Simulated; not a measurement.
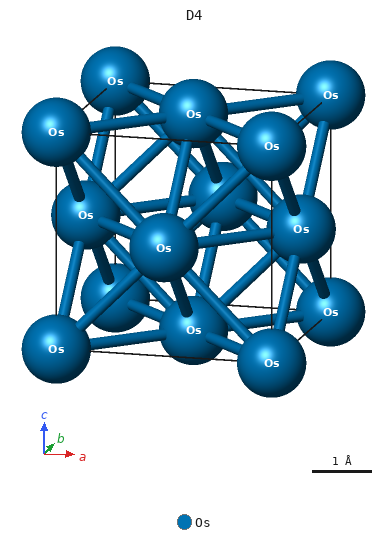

Crystalline Os (set up in Fm-3m), relaxed (cell and atoms) with several dispersion corrections. The picture shows the result with D4. A ball-and-stick model of the conventional cell (4 times the calculation's cell), seen slightly off an axis. Lengths and directions refer to the drawn axes.

Computed with an electronic-structure code: PBE, built-in PAW. Set-up: plane-wave cutoff 420 eV; k-point mesh 12 × 12 × 12; occupations fermi-dirac; smearing width 0.05 eV; no spin polarisation; cell and atoms relaxed; force threshold 0.01 eV/Å.

| dispersion correction | volume (Å³/atom) | a (Å) |
| --- | --- | --- |
| D4 | 14.062 | 3.832 |
| D3(BJ)-ATM | ? | ? |
| none | 14.318 | 3.855 |
| D3(BJ) | 14.052 | 3.831 |

Q: Estimate the missing row from the others, and compare with the calculation.

A: With D3(BJ)-ATM the volume falls between D4 (14.062) and none (14.318). The calculation gives 14.111 Å³/atom (a = 3.836 Å). In order of volume: D3(BJ) < D4 < D3(BJ)-ATM < none; the spread is 1.9 %.

Whether another phase lies lower wasn't checked.

Cost: 4 timed runs behind this needed 2.8 to 4 s of wall time each, on 2 threads of Arm Neoverse V2. For example: PBE cell relaxation, 2.8 s; PBE+D3(BJ) cell relaxation, 2.8 s; PBE+D4 cell relaxation, 3.5 s. Each time covers all that its run computed. The hosts were shared, so the times are rough. The program was a development build.
